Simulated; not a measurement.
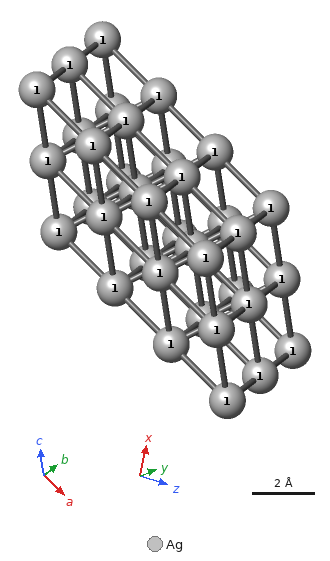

Solid Ag (Im-3m): the cell is strained along z alone, with the atoms kept at their fractional coordinates. x, y and z are the Cartesian axes of the input. The picture shows the reference cell. A ball-and-stick model of the cell of the calculation, repeated 3 × 2 × 2 with one cell outlined, seen slightly off an axis.

All numbers below come from DFT r2SCAN, scalar-relativistic, plane waves, PAW. Set-up: plane-wave cutoff 500 eV; k-point mesh 20 × 20 × 20; occupations gaussian; smearing width 0.15 eV; no spin polarisation. Energies (free energies at the smearing named) are counted from the cell as listed in its source, which wasn't relaxed.

```xyz
1
Lattice="-1.6557 1.6557 1.6557 1.6557 -1.6557 1.6557 1.6557 1.6557 -1.6557" Properties=species:S:1:pos:R:3 pbc="T T T"
Ag    0.0000    0.0000    0.0000
```

Question: What energies does the calculation give (the strain: −0.1500, −0.1125, −0.0750, −0.0375, 0.0000, 0.0375, 0.0750, 0.1125, 0.1312, 0.1500)?

Answer:
```tsv
strain	ΔE (meV/atom)
−0.1500	91.5
−0.1125	27.2
−0.0750	−3.4
−0.0375	−9.6
0.0000	0.0
0.0375	20.2
0.0750	49.5
0.1125	85.2
0.1312	105.1
0.1500	126.6
```

Of the computed points the lowest is at the strain −0.0375, −9.6 meV/atom. The end points stand at 91.5 meV/atom (−0.15) and 126.6 meV/atom (0.15). The unrelaxed reference is under a pressure of −3.6 GPa, which tilts the curve. The distortion takes the space group from Im-3m to I4/mmm. At the strain −0.15 the cell of the drawing goes a 2.868 → 2.732 Å, b 2.868 → 2.732 Å, c 2.868 → 2.732 Å, α 109.5° → 105.4°, β 109.5° → 105.4°, γ 109.5° → 118.0°.

Run times: 10 of the runs behind this (r2SCAN single point) took 15 to 51 s of wall time each (median 30 s), on one thread of Intel Xeon at 2.5 GHz (Skylake/Cascade Lake). Launch command: `dft run input.yaml --threads 1 --pin off --max-ram 2560MiB --backend cpu --events-out ev --progress --plain --runs-dir out`. The hosts were shared with other jobs. The program was a development build.
